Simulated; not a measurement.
# Single-point calculation, with input and output: Cd₂TeSe

Cd₂TeSe (Pm, 8 atoms in the cell), computed with DFT, PBE, plane waves, PAW.

The structure derives from a Materials Project entry. The run did not end well. Figures and captions count atoms from 1; the log counts them from 0 in places.

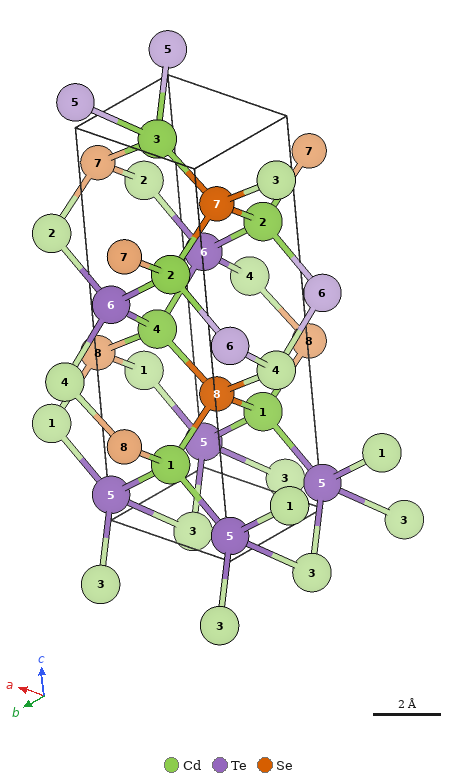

**Figure 1.** The input geometry (ball-and-stick view of the cell of the calculation, seen at an oblique angle; neighbours outside the cell are drawn fainter; atoms are numbered from 1 in the order of the input). An atom can appear more than once, as a periodic image.

**Input file**
```yaml
crystal:
  lattice:
    - [-4.5363791789, 0.0, 0.0]
    - [0.0, -4.5363791789, 0.0]
    - [-1.3609137537, 0.0, 12.7877632423]
  atoms:
    - { symbol: Cd, position: [0.4398888087, 1.0, 0.2003706377] }
    - { symbol: Cd, position: [0.2898888087, 1.0, 0.7003706377] }
    - { symbol: Cd, position: [-0.2799688087, 0.5, 0.9332293623] }
    - { symbol: Cd, position: [-0.1299688087, 0.5, 0.4332293623] }
    - { symbol: Te, position: [0.97996, 1.0, 0.0668] }
    - { symbol: Te, position: [0.82996, 1.0, 0.5668] }
    - { symbol: Se, position: [0.25496, 0.5, 0.8168] }
    - { symbol: Se, position: [0.40496, 0.5, 0.3168] }
basis:
  ecutwfc: 420
kpoints:
  mp_grid: { grid: [7, 7, 3] }
hamiltonian:
  xc: pbe
scf:
  occupations: { method: gaussian, width: 0.05 }
  mixing: { algorithm: anderson, beta: 0.95, ndim: 1, preconditioner: none }
  max_iter: 100
output:
  forces: true
  eigenvalues: true
  stress: true
```

Run on 2 threads of AMD EPYC (Zen 3), 24 GiB of memory available, shared host.

Command:
```bash
dft run input.yaml --threads 2 --pin off --max-ram 5120MiB --backend cpu --events-out ev --progress --plain --runs-dir out
```

**The program's output**
```
Engine: dft, x86_64-unknown-linux-gnu
Pseudopotentials: kind: paw
Pseudopotential: Cd, paw, valence charge 20, recommended cutoff 420 eV (normal), Cd.paw
Pseudopotential: Te, paw, valence charge 16, recommended cutoff 420 eV (normal), Te.paw
Pseudopotential: Se, paw, valence charge 16, recommended cutoff 420 eV (normal), Se.paw
Functional definition: PBE
  parameter kappa = 0.804
  parameter beta = 0.06672455060314922
  exchange = pbe_x(kappa = kappa, mu = beta*pi^2/3)
  correlation = pbe_c(beta = beta)
Crystal: 8 atoms, lattice volume = 263.156 Å³
Basis set: ecut = 420 eV, 5165 PW (Γ), exchange–correlation on 64×64×180 points (8 copies of the dense FFT grid, shifted against one another)
Bands: 87, of which v1, the nominal top of the filled ones, is band 72 counted from 1 (71 counted from 0)
Symmetry: 2 space group operations
Space group: Pm (ITA 6), of the structure as read, at distance tolerance 6.4e-5 Å
k-points: 44 of 147 (time reversal used)
Non-local potential: Cd, projectors of the file, l = 0: 3, l = 1: 2, l = 2: 2, l = 3: 1
Non-local potential: Te, projectors of the file, l = 0: 2, l = 1: 2, l = 2: 2, l = 3: 2
Non-local potential: Se, projectors of the file, l = 0: 2, l = 1: 2, l = 2: 3, l = 3: 1
PAW form: soft (Blöchl's): semilocal exchange-correlation on the pseudo side does not see the compensation charge
PAW one-centre angular grid: Cd, 590 points (default); XC on 64 Gauss nodes
PAW one-centre angular grid: Te, 590 points (default); XC on 64 Gauss nodes
PAW one-centre angular grid: Se, 590 points (default); XC on 64 Gauss nodes
Initial density: superposition of atomic densities (neutral atoms: chi_scale 0, normalization atom), corrected by the library's trained network
Initial wavefunctions: pseudopotential atomic-orbital guess
Functional: x = pbe(κ = 0.804, μ = 0.2195149727645171), c = pbe(β = 0.06672455060314922)
SCF iter   1: F=—  HF=-57919.556687 eV  |F-HF|=—  |Δ(HF+E_count)|=         —  Δρ=1.42e-3  dr2=2.13e-2  ethr=1.77e-3  ⟨swp⟩=6.0  Hψ=13818  notcnv=0  defer=76
SCF iter   2: F=—  HF=-57919.593349 eV  |F-HF|=—  |Δ(HF+E_count)|=   3.67e-2  Δρ=2.98e-3  dr2=2.01e-1  ethr=1.48e-5  ⟨swp⟩=3.7  Hψ=9025  notcnv=0  defer=411
SCF iter   3: F=—  HF=-57920.146408 eV  |F-HF|=—  |Δ(HF+E_count)|=   5.53e-1  Δρ=1.03e-2  dr2=3.54e0  ethr=1.48e-5  ⟨swp⟩=4.4  Hψ=11503  notcnv=0  defer=397
SCF iter   4: F=—  HF=-57937.925097 eV  |F-HF|=—  |Δ(HF+E_count)|=    1.78e1  Δρ=7.00e-2  dr2=2.56e2  ethr=1.48e-5  ⟨swp⟩=5.5  Hψ=13529  notcnv=0  defer=396
SCF iter   5: F=—  HF=-60179.469677 eV  |F-HF|=—  |Δ(HF+E_count)|=    2.24e3  Δρ=1.01e0  dr2=2.67e4  ethr=1.48e-5  ⟨swp⟩=46.0  Hψ=139846  notcnv=367  defer=571
```

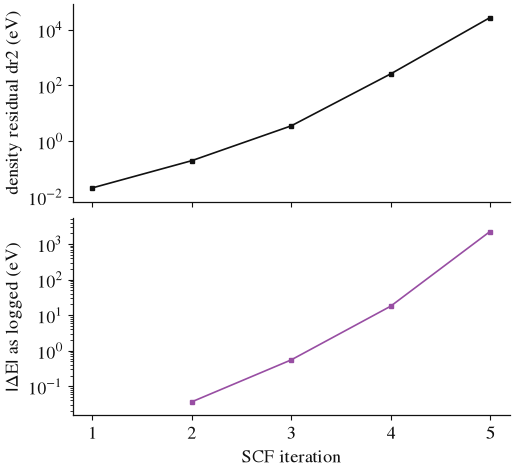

**Figure 2.** Convergence of the self-consistent field: density residual dr2 and size of the energy change against the SCF iteration. The run ended after 5 iterations.

**What the run reported**

```tsv
quantity	value
outcome	stopped at the time limit
space group (tolerance 0.01 Å)	Pm (6)
wall time	2.1 min (CPU time 4.2 min)
peak memory	1.1 GiB
```

**What went wrong**

A setting was made wrong on purpose: mixing far too strong (`scf.mixing`). Undamped mixing lets the charge slosh. The run was cut off by its time limit, so the output is incomplete.
